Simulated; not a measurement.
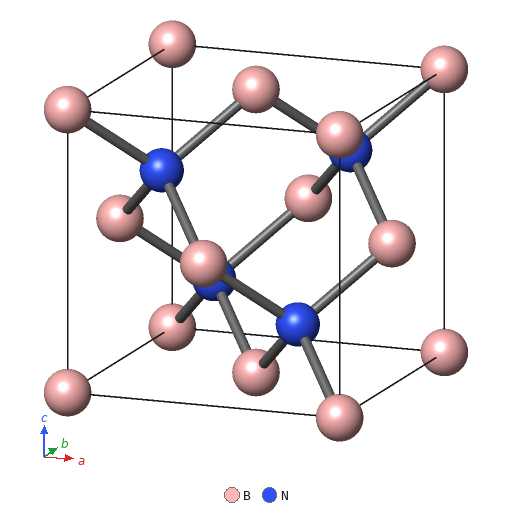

System: BN, space group F-43m (No. 216). The picture shows the cell.

Structure:
```
CELL_PARAMETERS angstrom
3.60963 0.00000 0.00000
0.00000 -3.60963 0.00000
0.00000 0.00000 -3.60963
ATOMIC_POSITIONS crystal
B 0.00000 0.00000 0.00000
B 0.50000 0.50000 0.00000
B 0.50000 0.00000 0.50000
B 0.00000 0.50000 0.50000
N 0.75000 0.75000 0.75000
N 0.25000 0.25000 0.75000
N 0.25000 0.75000 0.25000
N 0.75000 0.25000 0.25000
```

How it was computed, with an electronic-structure code: one atom of a crystal moved along a line, all else fixed, by plane-wave density functional theory with PAW datasets, free energies less that of the undisturbed cell, pressure positive in compression; scalar-relativistic. Level: r2SCAN, no spin polarisation.

wave cutoff 500 eV; k mesh 6×6×6; occupations Gaussian; smearing width 0.05 eV; k shift (0, 0, 0) (mesh steps); start relaxed; moved atom 5; direction (0.5774, 0.5774, 0.5774) (Cartesian unit vector).

Describe the result: the energy change, force along the direction (sum over moved atoms) and pressure against displacement. The displacement takes the values −0.450, −0.300, −0.150, 0.000, 0.075, 0.150, 0.225, 0.300, 0.375, 0.450 Å.

The energy rises on both sides of the starting structure, which is therefore a minimum along this path. The energy change is 2.72 eV/cell at displacement −0.450 Å and 6.29 eV/cell at 0.450 Å; the lowest computed point is at displacement 0.000 Å (0.00 eV/cell), in a single well. The force along the direction (sum over moved atoms) falls from 10.6 eV/Å at displacement −0.450 Å to −37.9 eV/Å at 0.450 Å, and changes sign near 0.00 Å. The pressure goes from 12.1 GPa at displacement −0.450 Å to 33.9 GPa at 0.450 Å, not monotonically, with a low of 0.0 GPa at 0.000 Å. The harmonic force constant k (E = k x²/2 near the start) is 36.8 eV/Å².

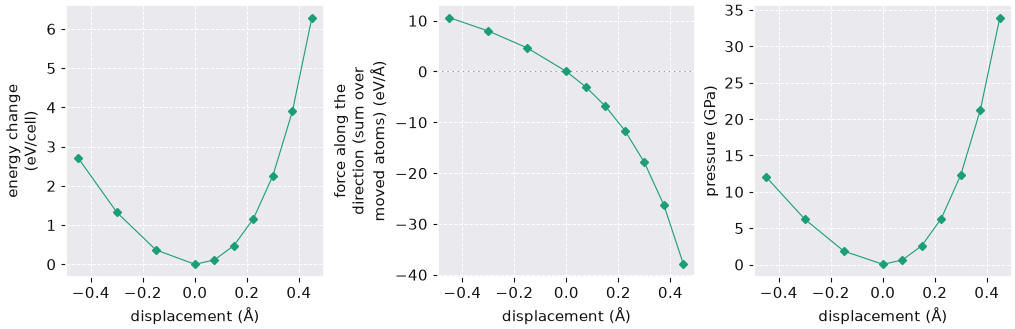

Run times: 10 of the runs behind this (r2SCAN single point; inputs of 8 atoms) needed 2.3 to 5.2 s of wall time each (median 4 s), on one thread of Intel Xeon 6975P-C (Granite Rapids). Launch command: `dft run input.yaml --threads 1 --pin off --max-ram 2560MiB --backend cpu --events-out ev --progress --plain --runs-dir out`. The hosts were shared, so the times are rough. The program was a development build.
